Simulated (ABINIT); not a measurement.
## Run report: Bi, band-structure run (part 3 of 3)

The same run, continued: Bi (Im-3m, 1 atom in the cell); Kohn-Sham DFT of a periodic cell, r2SCAN, SG15 NC PBE v1.2, no spin polarisation (ABINIT 10.8.3); cutoff 707.5 eV, 9×9×9 k-mesh, fermi-dirac of 0.05 eV. The structure derives from a Materials Project entry.

Geometry of the input (Å; fractional positions):
```
-1.9814  1.9814  1.9814
1.9814  -1.9814  1.9814
1.9814  1.9814  -1.9814
Bi 0.0000  0.0000  0.0000
```

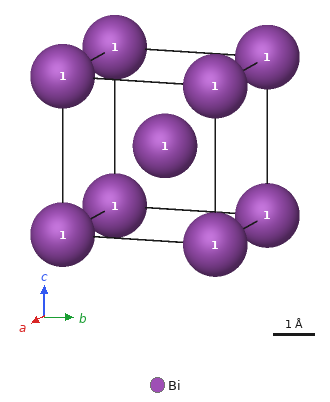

**Figure 1.** The structure (spheres-only view of the cell 2 times as large as that of the calculation, set on its symmetry axes, seen slightly off an axis; atoms are numbered from 1 in the order of the input). An atom can appear more than once, as a periodic image.

**The program's output, continued**
```
  1.8194E-02  1.8194E-02  1.8194E-02  6.8724E-01  6.8724E-01  6.8724E-01
  7.4836E-01  7.5867E-01  7.5867E-01  7.5867E-01  7.8255E-01  7.8255E-01
 Non-SCF case, kpt   25 (  0.29167  0.12500  0.29167), residuals and eigenvalues=
  4.08E-12  4.14E-12  6.82E-12  2.69E-12  1.07E-12  2.44E-12  6.51E-12  6.40E-12
  1.65E-12  2.68E-12  1.48E-12  3.81E-12  6.48E-12  5.26E-12  9.97E-12  8.43E-08
  8.68E-09  1.72E-08
 -7.3283E-01 -7.2922E-01 -7.2922E-01 -7.2780E-01 -7.2780E-01 -2.9387E-01
 -8.1397E-03 -8.1397E-03  1.0078E-01  5.6708E-01  6.3602E-01  6.3602E-01
  7.3177E-01  7.3864E-01  7.3864E-01  8.2148E-01  8.3329E-01  8.3329E-01
 Non-SCF case, kpt   26 (  0.33333  0.00000  0.33333), residuals and eigenvalues=
  1.41E-12  1.16E-12  1.79E-12  9.17E-13  2.12E-12  2.38E-12  2.54E-12  4.19E-12
  1.86E-12  6.26E-12  4.16E-12  5.42E-12  7.85E-12  4.50E-12  5.61E-12  3.82E-08
  3.39E-08  5.84E-06
 -7.3366E-01 -7.2952E-01 -7.2952E-01 -7.2691E-01 -7.2691E-01 -2.9252E-01
 -1.9142E-02 -1.9142E-02  1.9250E-01  4.4596E-01  5.3212E-01  5.3212E-01
  7.1878E-01  7.3684E-01  7.3684E-01  8.9899E-01  8.9899E-01  9.2906E-01
 Non-SCF case, kpt   27 (  0.37500 -0.12500  0.37500), residuals and eigenvalues=
  5.68E-12  4.60E-12  6.49E-12  6.46E-12  2.20E-12  1.22E-12  5.12E-12  6.04E-12
  2.55E-12  5.20E-12  2.95E-12  5.81E-12  4.28E-12  4.14E-12  4.58E-12  8.58E-08
  3.18E-07  5.82E-04
 -7.3219E-01 -7.3065E-01 -7.3065E-01 -7.2600E-01 -7.2600E-01 -2.8302E-01
 -1.5377E-02 -1.5377E-02  2.0903E-01  4.3011E-01  4.3394E-01  4.3394E-01
  7.1400E-01  7.4338E-01  7.4338E-01  9.4676E-01  9.4676E-01  1.0213E+00
 Non-SCF case, kpt   28 (  0.41667 -0.25000  0.41667), residuals and eigenvalues=
  3.98E-12  5.11E-12  1.97E-12  1.83E-12  6.68E-12  3.92E-12  3.95E-12  6.94E-12
  9.21E-12  2.95E-12  8.78E-12  3.49E-12  2.48E-12  1.80E-12  3.13E-12  2.10E-08
  4.84E-08  1.18E-06
 -7.3208E-01 -7.3208E-01 -7.2910E-01 -7.2536E-01 -7.2536E-01 -2.6508E-01
  2.6279E-04  2.6279E-04  1.3115E-01  3.5016E-01  3.5016E-01  5.4007E-01
  7.1585E-01  7.5909E-01  7.5909E-01  9.6012E-01  9.6012E-01  1.0105E+00
 Non-SCF case, kpt   29 (  0.45833 -0.37500  0.45833), residuals and eigenvalues=
  7.78E-12  8.52E-12  1.86E-12  4.50E-12  5.13E-12  6.45E-12  2.16E-12  2.14E-12
  1.95E-12  4.41E-12  7.67E-12  3.17E-12  3.87E-12  6.49E-12  6.35E-12  4.47E-09
  4.02E-09  8.78E-08
 -7.3329E-01 -7.3329E-01 -7.2609E-01 -7.2497E-01 -7.2497E-01 -2.4368E-01
  2.0452E-02  2.0452E-02  5.9594E-02  2.8910E-01  2.8910E-01  6.6726E-01
  7.3003E-01  7.7840E-01  7.7840E-01  9.4928E-01  9.4928E-01  9.7663E-01
 Non-SCF case, kpt   30 (  0.50000 -0.50000  0.50000), residuals and eigenvalues=
  4.11E-12  8.65E-12  3.90E-12  2.51E-12  8.28E-12  6.01E-12  1.70E-12  3.13E-12
  6.91E-12  1.98E-12  3.63E-12  3.11E-12  5.88E-12  8.08E-12  2.76E-12  5.88E-10
  3.93E-08  1.44E-06
 -7.3376E-01 -7.3376E-01 -7.2484E-01 -7.2484E-01 -7.2484E-01 -2.3276E-01
  3.0731E-02  3.0731E-02  3.0731E-02  2.6522E-01  2.6522E-01  7.0363E-01
  7.8817E-01  7.8817E-01  7.8817E-01  9.4060E-01  9.4060E-01  9.4060E-01

Result for kinetic energy density :

--------------------------------------------------------------------------------
 Total kinetic energy density [Ha/Bohr^3]
)     Maximum=    3.0338E+00  at reduced coord.    0.0667    0.9667    0.9667
)     Minimum=    3.5273E-03  at reduced coord.    0.7333    0.5000    0.2333
   Integrated=    3.1990E+01
--------------------------------------------------------------------------------

--- !ResultsGS
iteration_state: {dtset: 2, }
comment   : Summary of ground state results
lattice_vectors:
- [ -3.7443610,   3.7443610,   3.7443610, ]
- [  3.7443610,  -3.7443610,   3.7443610, ]
- [  3.7443610,   3.7443610,  -3.7443610, ]
lattice_lengths: [   6.48542,    6.48542,    6.48542, ]
lattice_angles: [109.471, 109.471, 109.471, ] # degrees, (23, 13, 12)
lattice_volume:   2.0998736E+02
convergence: {deltae:  0.000E+00, res2:  0.000E+00, residm:  9.961E-12, diffor:  0.000E+00, }
etotal    :  -6.76091478E+01
entropy   :   0.00000000E+00
fermie    :   1.01524913E-01
cartesian_stress_tensor: null
pressure_GPa: null
xred      :
- [  0.0000E+00,   0.0000E+00,   0.0000E+00, Bi]
cartesian_forces: null
force_length_stats: {min: null, max: null, mean: null, }
...

 Integrated electronic density in atomic spheres:
 ------------------------------------------------
 Atom  Sphere_radius  Integrated_density
    1        2.00000         10.73261825
================================================================================

 ----iterations are completed or convergence reached----

 Mean square residual over all n,k,spin=   41.148E-13; max=  99.614E-13
 reduced coordinates (array xred) for    1 atoms
       0.000000000000      0.000000000000      0.000000000000

 cartesian coordinates (angstrom) at end:
    1      0.00000000000000     0.00000000000000     0.00000000000000
 length scales=  1.000000000000  1.000000000000  1.000000000000 bohr
              =  0.529177210544  0.529177210544  0.529177210544 angstroms
 Eigenvalues (   eV  ) for nkpt=  30  k points:
 kpt#   1, nband= 18, wtk=  1.00000, kpt=  0.0000  0.0000  0.0000 (reduced coord)
 -19.95492  -19.95492  -19.95492  -19.79956  -19.79956  -11.49117    7.87497    7.87497
   7.87497   12.43805   14.29073   14.29073   14.29073   15.49243   15.49243   15.49243
  16.91494   16.91494
 kpt#   2, nband= 18, wtk=  1.00000, kpt=  0.0714 -0.0714  0.0714 (reduced coord)
 -19.94654  -19.94654  -19.94345  -19.80759  -19.79880  -11.30127    6.51379    7.30921
   7.30921   13.00184   13.71603   13.73168   13.73168   15.58138   17.10736   17.10736
  17.58024   18.56269
 kpt#   3, nband= 18, wtk=  1.00000, kpt=  0.1429 -0.1429  0.1429 (reduced coord)
 -19.92147  -19.92147  -19.91133  -19.83025  -19.80197  -10.74111    4.37689    5.93272
   5.93272   11.25932   13.91309   13.91309   15.22561   15.85528   19.52806   19.72909
  19.72909   21.34662
 kpt#   4, nband= 18, wtk=  1.00000, kpt=  0.2143 -0.2143  0.2143 (reduced coord)
 -19.88096  -19.88096  -19.86495  -19.86334  -19.81997   -9.84872    2.55190    4.33969
   4.33969    9.78880   14.90555   14.90555   16.30598   16.32990   17.93548   22.53599
  22.53599   24.40266
 kpt#   5, nband= 18, wtk=  1.00000, kpt=  0.2857 -0.2857  0.2857 (reduced coord)
 -19.90055  -19.85783  -19.82984  -19.82984  -19.81355   -8.71905    1.26789    2.89779
   2.89779    8.65183   14.26566   16.44675   16.44675   17.01306   17.55003   25.05805
  25.05805   27.27244
 kpt#   6, nband= 18, wtk=  1.00000, kpt=  0.3571 -0.3571  0.3571 (reduced coord)
 -19.93450  -19.90739  -19.77796  -19.77796  -19.76731   -7.55028    0.63079    1.77972
   1.77972    7.85001   10.91669   17.86897   18.34593   18.34593   18.97667   26.56652
  26.56653   28.05632
 kpt#   7, nband= 18, wtk=  1.00000, kpt=  0.4286 -0.4286  0.4286 (reduced coord)
 -19.95823  -19.94996  -19.73866  -19.73866  -19.73534   -6.65986    0.64157    1.07615
   1.07615    7.37448    8.30763   18.73050   20.32536   20.32536   20.54522   26.32299
  26.33627   26.33628
 kpt#   8, nband= 18, wtk=  1.00000, kpt=  0.5000 -0.5000  0.5000 (reduced coord)
 -19.96674  -19.96674  -19.72394  -19.72394  -19.72394   -6.33363    0.83624    0.83624
   0.83624    7.21702    7.21702   19.14687   21.44707   21.44707   21.44707   25.59508
  25.59508   25.59514
 kpt#   9, nband= 18, wtk=  1.00000, kpt=  0.4000 -0.4000  0.5000 (reduced coord)
 -19.95657  -19.95220  -19.75143  -19.73822  -19.72172   -6.62815    0.33605    1.06996
   1.33061    7.62651    8.05444   18.48671   19.50997   20.77711   21.71473   25.46375
  25.86334   27.02874
 kpt#  10, nband= 18, wtk=  1.00000, kpt=  0.3000 -0.3000  0.5000 (reduced coord)
 -19.93204  -19.91371  -19.82250  -19.77390  -19.71590   -7.26274   -0.65786    1.73731
   2.51778    8.86949   10.05949   16.33284   16.47342   20.92886   22.49040   25.15435
  25.66148   28.99278
 kpt#  11, nband= 18, wtk=  1.00000, kpt=  0.2000 -0.2000  0.5000 (reduced coord)
 -19.91275  -19.90862  -19.86525  -19.80780  -19.70869   -7.87909   -1.57712    2.72386
   3.97431   10.77598   12.65227   13.79760   13.96338   21.67312   23.61876   24.82280
  25.17683   26.99848
 kpt#  12, nband= 18, wtk=  1.00000, kpt=  0.1000 -0.1000  0.5000 (reduced coord)
 -19.97696  -19.91981  -19.82529  -19.81320  -19.70285   -8.29281   -2.18810    3.76179
   5.47714   10.66830   12.05699   14.22057   15.50700   22.50565   22.70860   23.10757
  24.58455   25.69378
 kpt#  13, nband= 18, wtk=  1.00000, kpt=  0.0000  0.0000  0.5000 (reduced coord)
 -20.00275  -19.92879  -19.80985  -19.80914  -19.70062   -8.43608   -2.40021    4.26874
   6.40079    9.55569   11.25789   16.07773   17.49715   20.44229   21.07669   22.90076
  24.49921   25.61580
 kpt#  14, nband= 18, wtk=  1.00000, kpt=  0.0000  0.0000  0.4000 (reduced coord)
 -19.99820  -19.92499  -19.81379  -19.80890  -19.72557   -8.94264   -1.49401    4.51806
   6.53392    9.73583   11.39318   15.55326   17.04349   21.19759   21.83429   22.03247
  23.17142   24.27449
 kpt#  15, nband= 18, wtk=  1.00000, kpt=  0.0000  0.0000  0.3000 (reduced coord)
 -19.98627  -19.92116  -19.82056  -19.80639  -19.79019   -9.90667    0.64582    5.22861
   6.89432   10.29150   11.80178   14.65638   16.25505   20.12933   20.84981   21.02806
  21.88713   22.86248
 kpt#  16, nband= 18, wtk=  1.00000, kpt=  0.0000  0.0000  0.2000 (reduced coord)
 -19.97149  -19.93066  -19.86875  -19.81612  -19.80321  -10.75858    3.36170    6.27262
   7.35845   11.26501   12.48915   14.07954   15.39318   18.02074   18.11921   18.60290
  19.72602   22.31115
 kpt#  17, nband= 18, wtk=  1.00000, kpt=  0.0000  0.0000  0.1000 (reduced coord)
 -19.95950  -19.94726  -19.93127  -19.80487  -19.80058  -11.30516    6.19531    7.35575
   7.73568   12.66303   13.44391   13.94715   14.06737   16.24799   16.35301   16.67043
  17.81210   18.73025
 kpt#  18, nband= 18, wtk=  1.00000, kpt=  0.0000  0.0000  0.0000 (reduced coord)
 -19.95492  -19.95492  -19.95492  -19.79956  -19.79956  -11.49117    7.87497    7.87497
   7.87497   12.43805   14.29073   14.29073   14.29073   15.49243   15.49243   15.49243
  16.91494   16.91494
 kpt#  19, nband= 18, wtk=  1.00000, kpt=  0.0417  0.0417  0.0417 (reduced coord)
 -19.95535  -19.95535  -19.92658  -19.80272  -19.80272  -11.29748    6.09968    7.54046
   7.54046   13.16954   13.16954   13.45612   14.49130   16.11289   16.11289   16.73120
  18.44121   18.44121
 kpt#  20, nband= 18, wtk=  1.00000, kpt=  0.0833  0.0833  0.0833 (reduced coord)
 -19.95601  -19.95601  -19.85864  -19.80881  -19.80881  -10.72979    3.36372    6.39101
   6.39101   12.84845   12.84845   14.25631   15.09162   16.55990   16.55990   20.07141
  21.48057   21.48057
 kpt#  21, nband= 18, wtk=  1.00000, kpt=  0.1250  0.1250  0.1250 (reduced coord)
 -19.95319  -19.95319  -19.81220  -19.81220  -19.79207   -9.85225    1.02796    4.72620
   4.72620   13.72767   13.72767   15.00560   16.08707   17.19385   17.19385   23.34295
  24.37700   24.62900
 kpt#  22, nband= 18, wtk=  1.00000, kpt=  0.1667  0.1667  0.1667 (reduced coord)
 -19.93973  -19.93973  -19.81158  -19.81158  -19.76740   -8.85796   -0.47932    3.05029
   3.05029   15.31882   15.31882   16.05122   17.46812   18.09233   18.09233   22.39444
  24.11625   24.11644
 kpt#  23, nband= 18, wtk=  1.00000, kpt=  0.2083  0.2083  0.2083 (reduced coord)
 -19.91134  -19.91134  -19.80959  -19.80959  -19.80051   -8.13909   -0.72302    1.60451
   1.60451   17.23092   17.23092   17.50234   19.21626   19.27697   19.27697   21.27665
  22.92630   22.93203
 kpt#  24, nband= 18, wtk=  1.00000, kpt=  0.2500  0.2500  0.2500 (reduced coord)
 -19.87279  -19.87279  -19.87279  -19.80894  -19.80894   -7.94654    0.49510    0.49510
   0.49510   18.70066   18.70066   18.70066   20.36395   20.64446   20.64446   20.64447
  21.29418   21.29418
 kpt#  25, nband= 18, wtk=  1.00000, kpt=  0.2917  0.1250  0.2917 (reduced coord)
 -19.94135  -19.84302  -19.84302  -19.80449  -19.80449   -7.99666   -0.22149   -0.22149
   2.74244   15.43115   17.30704   17.30704   19.91260   20.09941   20.09941   22.35361
  22.67490   22.67490
 kpt#  26, nband= 18, wtk=  1.00000, kpt=  0.3333  0.0000  0.3333 (reduced coord)
 -19.96396  -19.85115  -19.85115  -19.78010  -19.78010   -7.95985   -0.52088   -0.52088
   5.23822   12.13525   14.47969   14.47969   19.55904   20.05053   20.05053   24.46279
  24.46279   25.28096
 kpt#  27, nband= 18, wtk=  1.00000, kpt=  0.3750 -0.1250  0.3750 (reduced coord)
 -19.92380  -19.88195  -19.88195  -19.75551  -19.75551   -7.70140   -0.41844   -0.41844
   5.68793   11.70379   11.80815   11.80815   19.42900   20.22849   20.22849   25.76269
  25.76270   27.79097
 kpt#  28, nband= 18, wtk=  1.00000, kpt=  0.4167 -0.2500  0.4167 (reduced coord)
 -19.92104  -19.92104  -19.83992  -19.73801  -19.73801   -7.21316    0.00715    0.00715
   3.56873    9.52832    9.52832   14.69605   19.47938   20.65588   20.65588   26.12624
  26.12625   27.49585
 kpt#  29, nband= 18, wtk=  1.00000, kpt=  0.4583 -0.3750  0.4583 (reduced coord)
 -19.95390  -19.95390  -19.75782  -19.72749  -19.72749   -6.63084    0.55653    0.55653
   1.62164    7.86674    7.86674   18.15706   19.86526   21.18134   21.18134   25.83128
  25.83128   26.57554
 kpt#  30, nband= 18, wtk=  1.00000, kpt=  0.5000 -0.5000  0.5000 (reduced coord)
 -19.96674  -19.96674  -19.72394  -19.72394  -19.72394   -6.33363    0.83624    0.83624
   0.83624    7.21702    7.21702   19.14687   21.44707   21.44707   21.44707   25.59508
  25.59508   25.59514

== END DATASET(S) ==============================================================
================================================================================

 -outvars: echo values of variables after computation  --------
            acell      1.0000000000E+00  1.0000000000E+00  1.0000000000E+00 Bohr
           etotal1    -6.7609147783E+01
            fcart1    -0.0000000000E+00 -0.0000000000E+00 -0.0000000000E+00
            rprim     -3.7443610401E+00  3.7443610401E+00  3.7443610401E+00
                       3.7443610401E+00 -3.7443610401E+00  3.7443610401E+00
                       3.7443610401E+00  3.7443610401E+00 -3.7443610401E+00
           strten1     4.1369701212E-05  4.1369701212E-05  4.1369701212E-05
                       0.0000000000E+00  0.0000000000E+00  0.0000000000E+00
 Calculation completed.
```

**Summary**

```json
{"quantity": "outcome", "value": "converged"}
{"quantity": "space group (tolerance 0.01 Å)", "value": "Im-3m (229)"}
{"quantity": "electrons treated", "value": "15"}
{"quantity": "free energy", "value": "−1839.7386 eV"}
{"quantity": "Fermi energy", "value": "2.763 eV"}
{"quantity": "gap on the k-point mesh", "value": "none (metallic)"}
{"quantity": "pressure", "value": "−1.22 GPa"}
{"quantity": "largest force (length of the vector)", "value": "under 0.001 eV/Å"}
```

**Notes**

Further notes kept with the run: usekden=1 mkcore_alt not yet in production. You have been warned! May not work with PAW or NC. Points of doubt noted for this run: meta gga on norm conserving file of another functional. Spin–orbit coupling is left out, which matters for Bi.

Hardware used: 4 MPI ranks of Arm Neoverse V2. The host was shared with other jobs.
